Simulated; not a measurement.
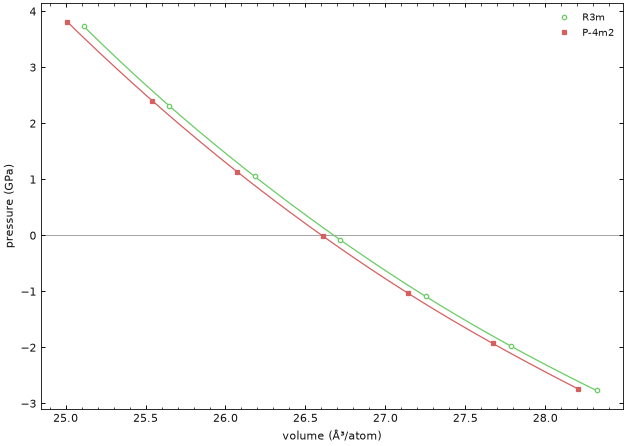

Caption: Pressure against volume, with one curve for each structure, for InGaAs₂.

Settings that differ: R3m: k mesh 7×7×7; P-4m2: k mesh 6×6×5.

The fitted equilibrium volumes, smallest first, are P-4m2 26.602, R3m 26.677 Å³/atom. The fitted bulk moduli, smallest first, are R3m 53.5, P-4m2 53.7 GPa. For R3m, the pressure falls from 3.73 GPa at volume 25.11 Å³/atom to −2.77 GPa at 28.32 Å³/atom, and changes sign near 26.68 Å³/atom. For P-4m2, the pressure falls from 3.81 GPa at volume 25.01 Å³/atom to −2.74 GPa at 28.20 Å³/atom, and changes sign near 26.60 Å³/atom.

How it was computed, with an electronic-structure code: plane-wave DFT, no spin polarisation; energies at scaled volumes of the given cell, shape and fractions fixed, counted from the fit's minimum, third-order Birch-Murnaghan fit. Level: PBE.

occupations Fermi–Dirac; smearing width 0.05 eV; potentials built-in PAW; wave cutoff 420 eV; density cutoff 1680 eV.

Note: the atomic fractions, and in a volume scan the shape, are frozen while scaling, which makes layered, chain and framework solids too stiff.

Timing: of two timed runs behind this (PBE equation of state; inputs of 4 atoms), the shorter took 19 s of wall time and the longer 26 s, on 2 threads of Intel Xeon Platinum 8581C (Emerald Rapids). The hosts were shared with other jobs. The program was a development build.
